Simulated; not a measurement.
**A series of single points on Sn**

System: Sn (1 atom in the cell).
Method: Kohn-Sham DFT of a periodic cell, LDA, built-in PAW, no spin polarisation.

The 6 runs differ only in the geometry, by an even scaling of the cell at fixed fractional positions. The structure derives from a Materials Project entry.

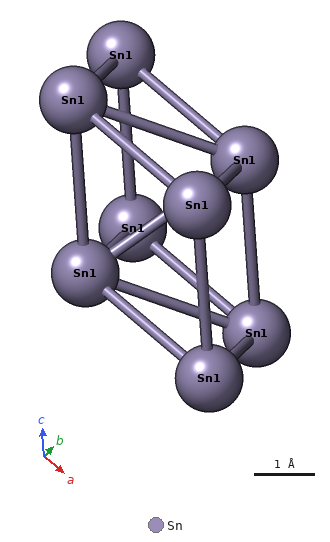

Figure 1. The structure of run 4 (ball-and-stick view of the cell of the calculation, seen slightly off an axis; atoms are numbered from 1 in the order of the input).

**Input of run 4**
```yaml
crystal:
  lattice:
    - [-2.029189411, 2.029189411, 1.6607599896]
    - [2.029189411, -2.029189411, 1.6607599896]
    - [2.029189411, 2.029189411, -1.6607599896]
  atoms:
    - { symbol: Sn, position: [0.0, 0.0, 0.0] }
hamiltonian:
  xc: lda
  pseudopotentials: { kind: paw }
kpoints:
  mp_grid: { grid: [10, 10, 10] }
scf:
  occupations: { method: fermi_dirac, width: 0.05 }
output:
  forces: true
  stress: true
  eigenvalues: true
```

Command:
```bash
dft run input.yaml --threads 2 --pin off --max-ram 5632MiB --backend cpu --events-out ev --progress --plain --runs-dir out
```

Run 2 differs from it as follows:
```diff
-    - [-2.029189411, 2.029189411, 1.6607599896]
-    - [2.029189411, -2.029189411, 1.6607599896]
-    - [2.029189411, 2.029189411, -1.6607599896]
+    - [-2.0017645706, 2.0017645706, 1.6383145356]
+    - [2.0017645706, -2.0017645706, 1.6383145356]
+    - [2.0017645706, 2.0017645706, -1.6383145356]
```

**Results, with one run withheld**

```csv
run,volume per atom (Å³),"free energy per atom, from the lowest run given (meV)",pressure (GPa)
1,25.712,0.00,−0.14
2,26.259,?,?
3,26.806,8.68,−2.30
4,27.353,18.09,−3.20
5,27.901,30.38,−3.98
6,28.995,62.18,−5.28
```

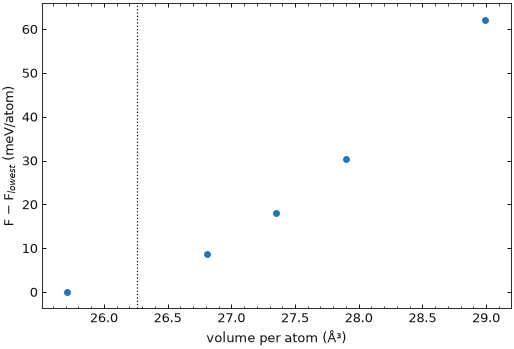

Figure 2. Free energy per atom of the runs given; the dotted line marks run 2.

Fit the runs given and predict run 2.

A cubic polynomial in V^(−2/3) (the Birch–Murnaghan form), fitted to the 5 runs given, misses them by under 0.01 meV per atom. With x = V^(−2/3) − 0.11025 Å⁻², it reads F = 17.378 − 7275.8 x + 7.4644e+05 x² + 2.8802e+06 x³ (meV per atom). At run 2 it gives 2.51 meV per atom, and the run itself gives 2.50. The slope of the fit gives a pressure −dF/dV of −1.29 GPa there, and the run prints −1.29 GPa. The fit has no minimum inside this range.

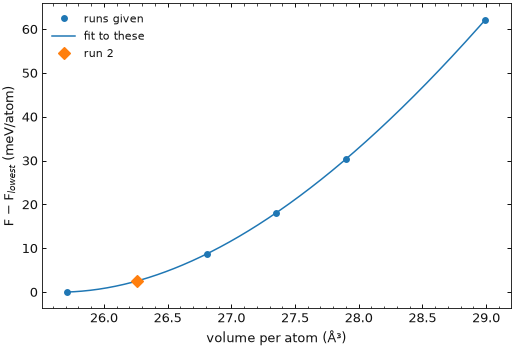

Figure 3. The fit and the withheld run.

**Output, shortened to warnings, some set-up lines, iterations and results (run 2)**
```
Basis set: ecut = 420 eV, 529 PW (Γ)
Symmetry: 16 space group operations
k-points: 102 of 1000
Initial density: superposition of atomic densities (neutral atoms: chi_scale 0, normalization atom), corrected by the library's trained network
[...]
SCF iter   1: F=—  HF=-5879.492656 eV  |F-HF|=—  |Δ(HF+E_count)|=         —  Δρ=6.82e-3  dr2=5.34e-3  ethr=1.77e-3  ⟨swp⟩=5.7  Hψ=6775  notcnv=0
SCF iter   2: F=—  HF=-5879.490117 eV  |F-HF|=—  |Δ(HF+E_count)|=   2.54e-3  Δρ=3.59e-3  dr2=1.55e-3  ethr=3.81e-5  ⟨swp⟩=1.8  Hψ=2163  notcnv=0
SCF iter   3: F=—  HF=-5879.489562 eV  |F-HF|=—  |Δ(HF+E_count)|=   5.55e-4  Δρ=2.07e-4  dr2=1.15e-5  ethr=1.11e-5  ⟨swp⟩=2.2  Hψ=1655  notcnv=0
SCF iter   4: F=—  HF=-5879.489560 eV  |F-HF|=—  |Δ(HF+E_count)|=   2.14e-6  Δρ=1.69e-4  dr2=5.74e-6  ethr=8.22e-8  ⟨swp⟩=2.0  Hψ=1817  notcnv=0
SCF iter   5: F=—  HF=-5879.489556 eV  |F-HF|=—  |Δ(HF+E_count)|=   3.91e-6  Δρ=4.01e-5  dr2=3.40e-7  ethr=4.10e-8  ⟨swp⟩=2.0  Hψ=1693  notcnv=0
SCF iter   6: F=-5879.489556 eV  HF=-5879.489556 eV  |F-HF|=3.63e-8  |Δ(HF+E_count)|=   2.28e-7  Δρ=1.13e-5  dr2=2.40e-8  ethr=7.14e-10  ⟨swp⟩=6.1  Hψ=5282  notcnv=0
SCF 1 converged in 6 iterations: F = -5879.489556 eV  dr2 = 2.40e-8
SCF converged after 6 iterations
Free energy (F): -5879.489556 eV
Harris-Foulkes:  -5879.489556 eV  (|F-HF|=3.63e-8)
Internal energy: -5879.485101 eV  (E = F + TS)
E sigma→0 (E₀):  -5879.487328 eV
Entropy (-TS):   -0.004455 eV (-4.455 meV/atom)
Fermi energy:    10.954502 eV
--- Per-component energies (eV) ---
  E_band       = -78.041289
  E_kinetic    = 187.704865
  E_local      = -808.986248  (includes V_loc(G=0)·N_el)
  E_nonlocal   = -28.318730
  E_hartree    = 511.723809
  E_xc         = -379.673481
  E_vxc        = -99.309680  (∫ρ·V_xc dr)
  E_paw        = -3993.299147  (= ΣΔE_a)
  E_vpaw       = -352.585842  (= ΣTr[D̂ρ^β])
  E_aug_tail   = -0.000000  (compensation charges beyond the density's cutoff)
  E_ewald      = -1369.061067
  E_core_change = 0.424898  (= ΣΔE_core)
  E_smearing   = -0.004455  (= −TS)
  E_closure    = -0.000000  (closes the sum)
  Σ components = -5879.489556   (vs F -5879.489556, Δ=0.00e0)
--- Forces (eV/Å), atoms counted from 1 ---
  atom   1  Sn    -0.00000000     0.00000000    -0.00000000
  max |Σ_I F_I| component: 3.16e-30 eV/Å
--- Stress (GPa, compression-positive) ---
       -1.708275      -0.000000      -0.000000
       -0.000000      -1.708275       0.000000
        0.000000       0.000000      -0.467543
  P = ⅓ Tr σ = -1.2947 GPa (-12.947 kbar)
```

Time and hardware: 6 timed runs behind this (LDA single point) took 1.1 to 1.2 s of wall time each (median 1.1 s), on 2 threads of Intel Xeon Platinum 8259CL (Skylake/Cascade Lake). The hosts were shared, so the times are rough. The program was a development build.
